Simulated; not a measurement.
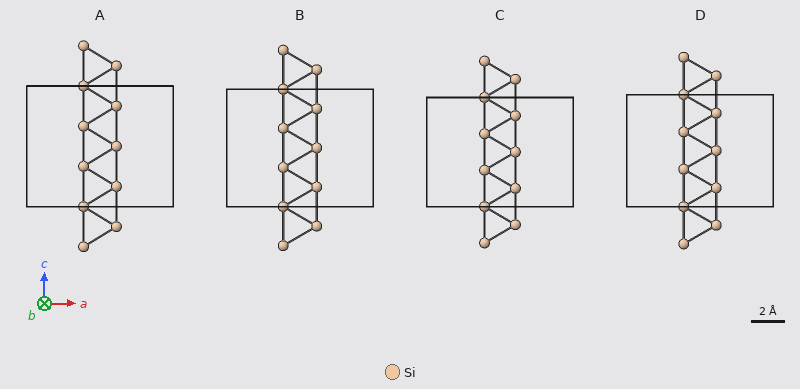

4 geometries from one relaxation of a wire of composition Si, in shuffled order. The picture is a ball-and-stick view of the 3 repeat of the cell, with the vacuum cut short, seen along the b axis.

Case: strip chain of atoms.

Level of theory: DFT PBE, scalar-relativistic, plane waves, PAW. (plane-wave cutoff 420 eV; k-point mesh 1 × 1 × 28; occupations gaussian; smearing width 0.05 eV; collinear spin; cell relaxed at fixed a, b, alpha, beta, gamma; force threshold 0.01 eV/Å; at most 45 steps)

**Order the frames from highest to lowest energy.**

C, D, B, A. They are steps 0, 1, 2, 15, at +0.523 eV per cell of the calculation, +0.159 eV per cell of the calculation, +16.3 meV per cell of the calculation relative to the last. After 11 accepted moves (15 points after the start) the energy has fallen by 0.523 eV per cell of the calculation. The largest force component goes from 3 to 0.00054 eV/Å. The line search rejected the trial steps at points 5, 11, 12 of the run, counted from 0. At 1 point the geometry stayed and the basis and grid were re-selected for the new cell (energy shift of 1.7 meV per cell of the calculation at most each time). The largest moves relative to the structure's centre, 0.062 Å, are those of Si atoms. Along the periodic axis the drawn cell goes c 6.778 → 7.490 Å (+10.5 %). Among the contacts that change: Si–Si 2.259 → 2.497 Å, Si–Si 2.226 → 2.393 Å. The program noted that the starting moments weren't kept. Cost: 71 s on 2 threads of Arm Neoverse V1 (shared host), peak memory 0.48 GiB.

Limits of the set-up: the k-point mesh may be coarse for a cell with partly filled bands.
